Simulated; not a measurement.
Consider V2O3.

The calculation's input:

```
crystal:
  lattice:
    - [2.4868114388, 1.4357612536, 4.7268166895]
    - [-2.4868114388, 1.4357612536, 4.7268166895]
    - [0.0, -2.8715225073, 4.7268166895]
  atoms:
    - { symbol: V, position: [0.8467845999, 0.8467845999, 0.8467845999], spin: 1.65 }
    - { symbol: V, position: [0.6532154001, 0.6532154001, 0.6532154001], spin: 1.65 }
    - { symbol: V, position: [0.1532154001, 0.1532154001, 0.1532154001], spin: 1.65 }
    - { symbol: V, position: [0.3467845999, 0.3467845999, 0.3467845999], spin: 1.65 }
    - { symbol: O, position: [0.4352541686, 0.75, 0.0647458314] }
    - { symbol: O, position: [0.0647458314, 0.4352541686, 0.75] }
    - { symbol: O, position: [0.75, 0.0647458314, 0.4352541686] }
    - { symbol: O, position: [0.5647458314, 0.25, 0.9352541686] }
    - { symbol: O, position: [0.9352541686, 0.5647458314, 0.25] }
    - { symbol: O, position: [0.25, 0.9352541686, 0.5647458314] }
basis:
  ecutwfc: 420
kpoints:
  mp_grid: { grid: [12, 12, 12] }
hamiltonian:
  xc: pbe
scf:
  occupations: { method: gaussian, width: 0.1 }
output:
  forces: true
  stress: true
  eigenvalues: true
  populations: true
  write_density: true
  write_potential: true
  elf: true
  volumetric_format: npy
magnetization:
  spin_polarized: true
relax:
  adjacent_minimum: "off"
  f_tol: 0.01
  max_steps: 80
  cell: { stress_tol: 0.05 }
```

Launched as:

```sh
dft run input.yaml --threads 1 --pin off --max-ram 2560MiB --backend cpu --events-out ev --progress --plain --runs-dir out
```

Below, planes, directions and counts refer to the conventional cell (a = 4.85 Å, b = 4.85 Å, c = 14.31 Å, α = 90.00°, β = 90.00°, γ = 120.00°).

The fields are those of the relaxed geometry.

Space group R-3c; started from the database_167 prototype, which need not be the ambient phase; spin-polarised.

The calculation used DFT PBE, scalar-relativistic, plane waves, PAW.

### What will maps of the valence pseudo-density, electron localisation function and spin density show?

V–O (1.97 Å): the density is about 0.64 e/Å³ at the midpoint; the ELF peaks at about 0.85 in the valence shell of O, 0.6 Å from its nucleus, and is about 0.15 at the midpoint; no localised pair shows between them.
V–V (2.59 Å): the density is about 0.31 e/Å³ at the midpoint; the ELF is about 0.25 at the midpoint: no shared electron pair shows on this line.
V–O (2.04 Å): ρ is about 0.55 e/Å³ halfway; the ELF peaks at about 0.80 in the valence shell of O, 0.6 Å from its nucleus, and is about 0.15 at the midpoint (no localised pair shows between them).
The largest spin moments sit on V: +0.8 μB (×12) in one cell of 30 atoms: parallel moments (a ferromagnetic arrangement) in this solution. The cell of the calculation (10 atoms) carries 4.5 μB of net spin moment.

### Metal or insulator at this level of theory?

It has no gap at the Fermi level in this calculation; for some compounds with open d or f shells that is a failure of the functional, or of the magnetic order tried, and not a property.

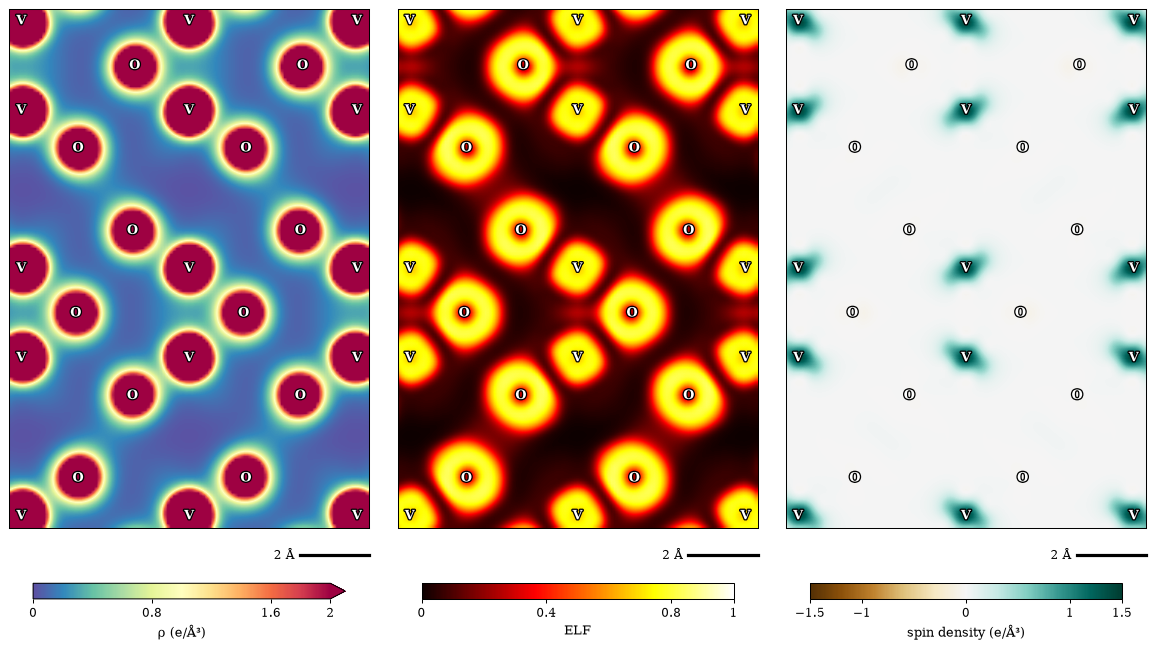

Computed valence pseudo-density, electron localisation function and spin density on the (010) plane of the conventional cell, in this order. 

Core electrons are frozen (PAW), and the valence fields are smoothed inside the atomic spheres.

Cost: the PBE cell relaxation behind this (10 atoms in its input) took 25 min (wall time) on one thread of Intel Xeon Platinum 8488C (Sapphire Rapids), with a peak memory of 2.1 GiB. The host was shared, so the time is rough. The program was a development build.
